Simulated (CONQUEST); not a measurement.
## Density-of-states run of Ca

System: Ca (Immm, 2 atoms in the cell).
Method: Kohn-Sham DFT of a periodic cell, LDA, PseudoDojo NC LDA (CONQUEST 1.3).

The structure derives from a Materials Project entry. The run did not end well. It belongs to a series of runs on one base structure; here: edges of the box strained at random at fixed volume.

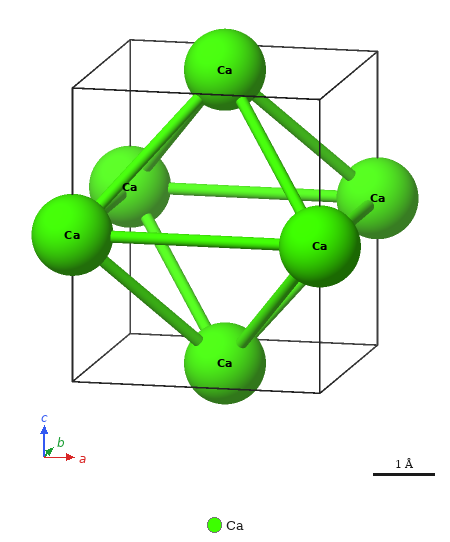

**Figure 1.** The input geometry (ball-and-stick view of the cell of the calculation, seen slightly off an axis). Near neighbours in the crystal (not all of them lie inside the picture): Ca has 12 Ca at 3.85 to 4.20 Å.

### The input
```
IO.Title Ca
IO.Coordinates coords.dat
IO.FractionalAtomicCoords F
IO.Iprint 2
IO.Iprint_init 1
General.NumberOfSpecies 1
General.PseudopotentialType hamann
AtomMove.TypeOfRun static
AtomMove.FullStress T
Grid.GridCutoff 80
DM.SolutionMethod diagon
Diag.MPMesh T
Diag.GammaCentred T
Diag.MPMeshX 5
Diag.MPMeshY 5
Diag.MPMeshZ 4
Diag.kT 0.00183747
minE.SCTolerance 1e-6
SC.MaxIters 100
IO.AtomChargeOutput T
IO.writeDOS T
IO.write_proj_DOS T
IO.DumpChargeDensity T
IO.DumpESPot T
%block ChemicalSpeciesLabel
1 40.080 Ca
%endblock
```

Launched with:
```bash
OMP_NUM_THREADS=1 Conquest
```

### Log
```
Simulation cell dimensions:     7.9461 a0 x     7.8186 a0 x     9.3629 a0

      Atomic coordinates (a0)
         Atom         X         Y         Z  Species
            1    0.0000    0.0000    4.6814        1
            2    3.9731    3.9093    0.0000        1

         Monkhorst-Pack mesh:   5 x   5 x   4 gamma-centred
        This calculation includes non-local pseudopotentials,
         with a maximum core radius of      9.72104605

    Job title: Ca
    Job to be run: static calculation

    Ground state search:
      Support functions represented with PAO basis
      1:1 PAO to SF mapping
      Non-spin-polarised electrons
      Solving for the K matrix using diagonalisation
      Using Fermi-Dirac smearing

    Integration grid size:     32 x   32 x   40

    Integration grid spacing:  0.248 a0 x 0.244 a0 x 0.234 a0

    Number of species:  1
    --------------------------------------------------------
    |   #  mass (au)  Charge (e)  SF Rad (a0)  NSF  Label  |
    --------------------------------------------------------
    |   1     40.080      10.000       10.181    5  Ca     |
    --------------------------------------------------------
          SCF tolerance:                 0.00000100
          SCF iterations:               100
```

### What the run reported

- outcome: stopped at the time limit
- space group (tolerance 0.01 Å): Immm (71)
- hardware: 1 thread of Intel Xeon @ 2.50GHz (Skylake/Cascade Lake), 16 GiB of memory available, shared host
- wall time: 17 min
- peak memory: 0.1 GiB

### What went wrong

Settings chosen away from the usual ones: edges of the box strained at random at fixed volume. The run was cut off by its time limit, so the output is incomplete. Points of doubt noted for this run: small atomic basis.
